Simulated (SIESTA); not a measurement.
## Energy of ZrN along an even scaling of the cell

System: ZrN (Fm-3m, 2 atoms in the cell).
Method: Kohn-Sham DFT of a periodic cell, LDA, PseudoDojo 0.4 standard, converted to PSML, no spin polarisation (SIESTA 5.4.2).

The 7 runs differ only in the geometry, by an even scaling of the cell at fixed fractional positions. The structure derives from an entry of the Crystallography Open Database.

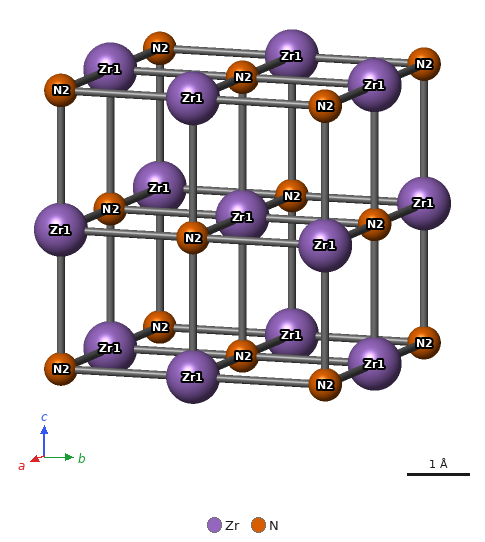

Figure 1. The structure of run 4 (ball-and-stick view of the cell 4 times as large as that of the calculation, set on its symmetry axes, seen slightly off an axis; atoms are numbered from 1 in the order of the input). An atom can appear more than once, as a periodic image.

## Input of run 4
```
SystemName                      ZrN
SystemLabel                     ZrN
NumberOfSpecies                 2
NumberOfAtoms                   2
%block ChemicalSpeciesLabel
  1  40 Zr
  2   7 N
%endblock ChemicalSpeciesLabel

LatticeConstant                 1.0 Ang
%block LatticeVectors
     0.0000000000     2.3000000000     2.3000000000
     2.3000000000     0.0000000000     2.3000000000
     2.3000000000     2.3000000000     0.0000000000
%endblock LatticeVectors
AtomicCoordinatesFormat         Fractional
%block AtomicCoordinatesAndAtomicSpecies
     0.5000000000     0.5000000000     0.5000000000  1  Zr
     0.0000000000     0.0000000000     0.0000000000  2  N
%endblock AtomicCoordinatesAndAtomicSpecies

%block kgrid.MonkhorstPack
   10   0   0  0.0
    0  10   0  0.0
    0   0  10  0.0
%endblock kgrid.MonkhorstPack
XC.Functional                   LDA
XC.Authors                      PW92
PAO.BasisSize                   DZP
PAO.EnergyShift                 0.003 Ry
Mesh.Cutoff                     800 Ry
OccupationFunction              FD
ElectronicTemperature           0.05 eV
MaxSCFIterations                120
SCF.MustConverge                false
SCF.Mixer.Method                Pulay
SCF.Mixer.Weight                0.25
SCF.Mixer.History               8
SCF.DM.Tolerance                5.0e-05
SCF.H.Tolerance                 1.0e-03 eV
WriteForces                     true
Charge.Mulliken                 end
%block PAO.Basis
  Zr 5
  n=4 0 2
    3.504 0.000
  n=5 0 2
    8.951 0.000
  n=4 1 2
    4.065 0.000
  n=5 1 1
    8.951
  n=4 2 2
    7.326 0.000
%endblock PAO.Basis
```

Command:
```bash
siesta < ZrN.fdf > ZrN.out 2>&1
```

Run 5 differs from it as follows:
```diff
-     0.0000000000     2.3000000000     2.3000000000
-     2.3000000000     0.0000000000     2.3000000000
-     2.3000000000     2.3000000000     0.0000000000
+     0.0000000000     2.3152322320     2.3152322320
+     2.3152322320     0.0000000000     2.3152322320
+     2.3152322320     2.3152322320     0.0000000000
```

## Results, with one run withheld

```tsv
run	volume per atom (Å³)	free energy per atom, from the lowest run given (meV)	pressure (GPa)
1	11.437	7.83	8.38
2	11.680	0.00	2.11
3	11.924	1.33	−3.63
4	12.167	10.86	−8.80
5	12.410	?	?
6	12.654	51.01	−17.32
7	12.897	80.27	−21.04
```

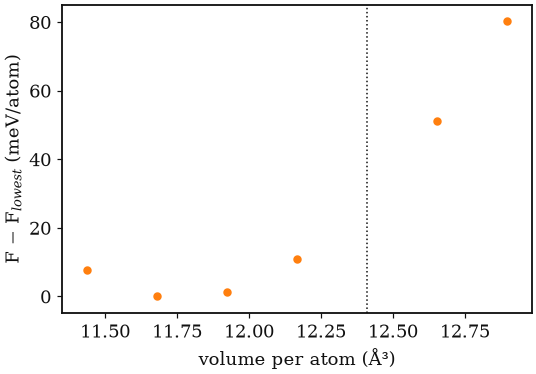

Figure 2. Free energy per atom of the runs given; the dotted line marks run 5.

What should run 5 give?

A cubic polynomial in V^(−2/3) (the Birch–Murnaghan form), fitted to the 6 runs given, misses them by at most 0.04 meV per atom. With x = V^(−2/3) − 0.18965 Å⁻², it reads F = 7.8165 − 4520.5 x + 6.1149e+05 x² + 5.3342e+05 x³ (meV per atom). At run 5 it gives 27.61 meV per atom, and the run itself gives 27.72. The slope of the fit gives a pressure −dF/dV of −13.30 GPa there, and the run prints −13.27 GPa. The fit has its minimum at 11.764 Å³ per atom, where V d²F/dV² gives 279 GPa: the bulk modulus at this level, since symmetry fixes the shape and the positions.

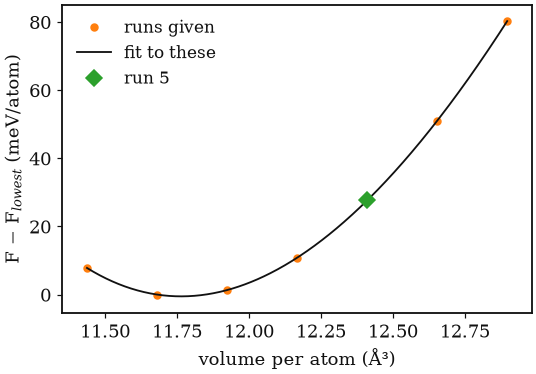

Figure 3. The fit and the withheld run.

## Some lines of the output (run 5)
```
[...]
outcell: Cell volume (Ang**3)        :     24.8207
stepf: Fermi-Dirac step function
siesta: Etot    =     -1660.133625
siesta: FreeEng =     -1660.138065
        iscf     Eharris(eV)        E_KS(eV)     FreeEng(eV)     dDmax    Ef(eV) dHmax(eV)
siesta: E_KS(eV) =            -1664.6383
siesta: E_KS - E_eggbox =     -1664.6383
siesta: Etot    =     -1664.638294
siesta: FreeEng =     -1664.643698
siesta:         Fermi =      -6.186754
siesta: Cell volume =         24.820680 Ang**3
    Orbital volume contribution        =           2.194310 eV
```

Notes: Points of doubt noted for this run: mulliken charges mean little with such far-reaching orbitals. The cell holds an odd number of electrons but the run has no spin polarisation. With a small basis of atomic orbitals these values can differ much from converged plane-wave results.

Run times: 7 timed runs behind this (LDA single point; inputs of 2 atoms) took 68 to 86 s of wall time each (median 74 s), on one thread of Arm Neoverse V1. The hosts were shared, so the times are rough.
